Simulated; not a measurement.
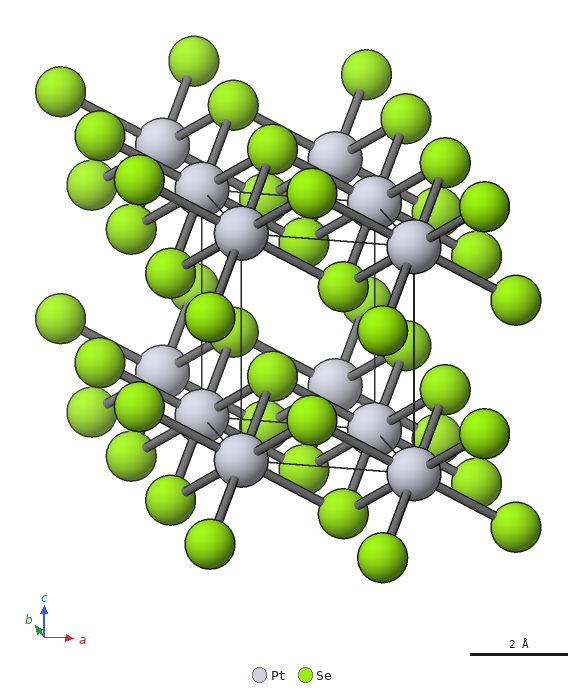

The starting point is crystalline PtSe2 (set up in P-3m1). Style: ball-and-stick. Shown: the cell of the calculation, repeated 1 × 2 × 1 with one cell outlined, slightly off an axis.

Theory: DFT PBEsol, scalar-relativistic, plane waves, PAW. Set-up: plane-wave cutoff 420 eV; k-point mesh 18 × 18 × 12; occupations gaussian; smearing width 0.1 eV; no spin polarisation.

Change: Shear of c along a, +3.0 %, is applied. The cell is then held and the atoms relaxed.

Input
```yaml
crystal:
  lattice:
    - [3.7593610433, 0.0, 0.0]
    - [-1.8796805217, 3.2557021655, 0.0]
    - [0.1460566518, 0.0, 4.8685550597]
  atoms:
    - { symbol: Pt, position: [0.0, 0.0, 0.0] }
    - { symbol: Se, position: [0.6724993075, 0.3332843079, 0.7394976852] }
    - { symbol: Se, position: [0.3275006925, 0.6667156921, 0.2605023148] }
basis:
  ecutwfc: 420
kpoints:
  mp_grid: { grid: [18, 18, 12] }
hamiltonian:
  xc: pbesol
scf:
  occupations: { method: gaussian, width: 0.1 }
output:
  forces: true
  stress: true
  eigenvalues: true
relax:
  adjacent_minimum: "off"
  f_tol: 0.008
  max_steps: 40
```

Launched with:
```bash
dft run input.yaml --threads 1 --pin off --max-ram 2560MiB --backend cpu --events-out ev --progress --plain --runs-dir out
```

What is the effect?

The drawn cell changes at constant volume: a = b unchanged at 3.759 Å, c 4.869 → 4.871 Å (0.0 %), α 90.0° → 90.9°, β 90.0° → 88.3°. The largest moves relative to the cell, 0.033 Å, are those of Se2 and Se3. Se3 goes along −a. Pt stays in place. Some distances before and after: Pt–Se 2.514 → 2.509 to 2.517 Å. The space group (tolerance 0.01 Å) goes from P-3m1 (No. 164) to P-1 (No. 2). It costs 2.1 meV per atom. The pressure goes from 0.0 to 0.2 GPa. The principal stresses (compression positive) are 1.5 GPa along [2 1 −1], 0.1 GPa roughly along [1 2 1], −1.0 GPa along [1 −1 1].

The changed structure in the same view:

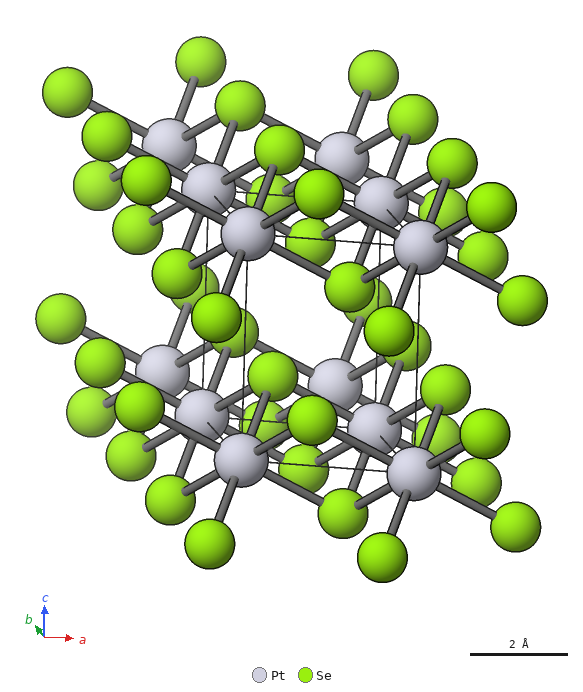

Limits of the set-up: layers or molecules are held without a dispersion correction, so any spacing between them is unreliable.

Wall time of the runs with 3 atoms in the input, where recorded: PBEsol single point, 30 s; PBEsol relaxation, 6.5 min. They ran on one thread of Arm Neoverse V1. Each time covers all that its run computed. The hosts were shared, so the times are rough. The program was a development build.
